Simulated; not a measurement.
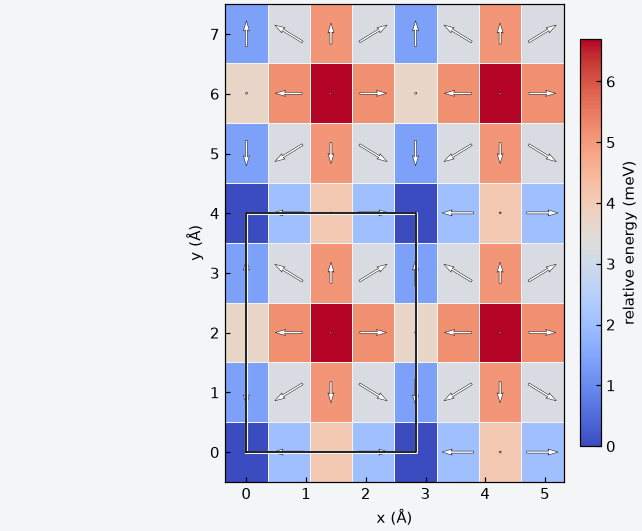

Energy landscape of CO on a W(110) slab cut from the Fm-3m phase, its upper half relaxed before the scan (16 atoms of substrate and one adsorbate in a 2 × 2 cell). CO (O end down) is moved over the surface cell at a fixed height above a rigid substrate; the origin of the map has the adsorbate above W13; the height is held at 3.70 Å. Places are given modulo a cell vector. The map is drawn in real space over the plane of the surface. Grid: 4 × 4 points; 9 points were computed and 7 follow by symmetry. Places are given in fractions of the 1 × 1 surface cell. Energies: meV, counted from the lowest grid point. At a fixed height the lowest place need not be the adsorption site. The runs have no spin polarisation; a magnetic state may lie lower. These are results of an electronic-structure code, DFT PBE+D3(BJ), scalar-relativistic, plane waves, PAW, not measurements. Settings: cutoff 420 eV, k-mesh 5×4×1, gaussian smearing 0.1 eV, no spin polarisation.

Drawn: one coloured cell a grid point, arrows along the force (downhill), their lengths compressed, the outline of one cell of the 2 × 2 shown. 

Summarise what can be read from the map.

The lowest grid point is at the top site over a surface W atom, (0/4, 0/4) of the cell vectors. The highest grid point, a fourfold hollow over a second-layer W atom, (2/4, 2/4) of the cell vectors, lies 6.69 meV above the lowest.

The whole map (9 points run) took 21 min on 4 threads of Arm Neoverse N1 (shared host).

PAW datasets: the set soft_1.
